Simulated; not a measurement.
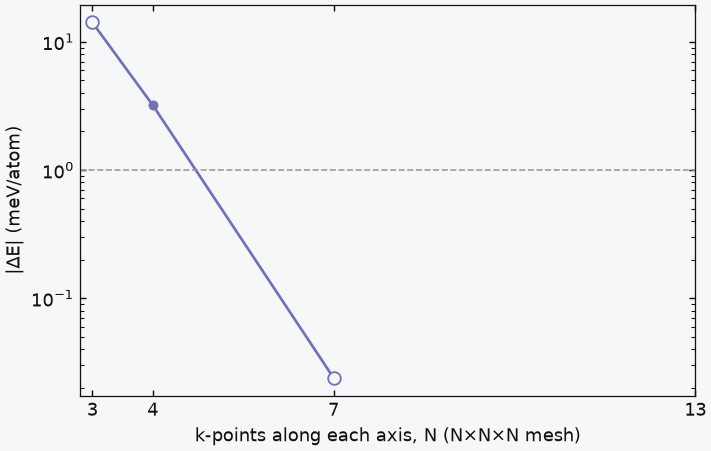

One cell, run at 4 values of the k-point mesh.
- system: TlF (Fmmm, 2 atoms in the cell)
- method: DFT, PBE, PAW with the program's default frozen-core files, scalar-relativistic; cutoff 420 eV, Fermi–Dirac smearing of 0.01 eV
ΔE is the free energy less its value at the densest setting, 13×13×13.
Dashed lines or grey bands mark the tolerance: 1 meV/atom.
On logarithmic panels, open markers lie below the reference value and filled ones above.

What is enough for the free energy to 1 meV/atom?

The free energy is within 1 meV/atom of the densest setting's value from 7×7×7 on. It is off by 14 meV/atom at 3×3×3 and 3.2 meV/atom at 4×4×4 (on both sides of it).

Timing: 4 timed runs behind this (inputs of 2 atoms) took 1.2 to 4.6 s of wall time each, on one thread (processor not recorded). The program was a development build.
